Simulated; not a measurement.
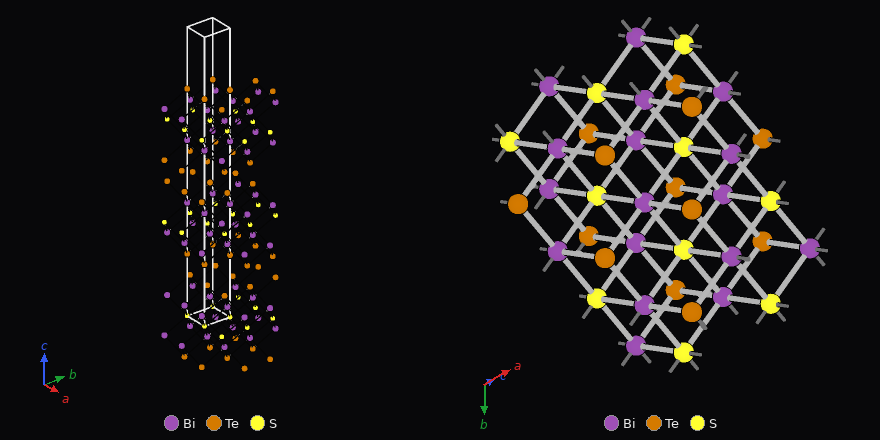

Left: the structure. Right: its underlying net. Nodes are coloured by element. One layer is drawn. Short stubs are edges that leave the cut-out.

Bi2Te2S (space group R-3m, No. 166): the end point of a relaxation at fixed volume with DFT PBE, scalar-relativistic, plane waves, PAW.

Bonds are taken as Bi–S below 3.4 Å and Bi–Te below 3.4 Å; no other contact counts. Atoms with one bond or none are removed and atoms with two bonds are replaced by edges, until no such atom is left.

The result is a trinodal (3,6,6)-connected, two-periodic (layers) net: Te is a 3-connected node; Bi is a 6-connected node; S is a 6-connected node, in the ratio 2:2:1. The layers lie parallel to (001).

```csv
node,links,point symbol,coordination sequence
Te,3,4³,3 12 19 39
Bi,6,4⁹·6⁶,6 12 28 24
S,6,4¹²·6³,6 18 18 36
```

Time and hardware: the PBE fixed-volume relaxation behind this (5 atoms in its input) needed 2.2 min of wall time on one thread (processor not recorded). The program was a development build.
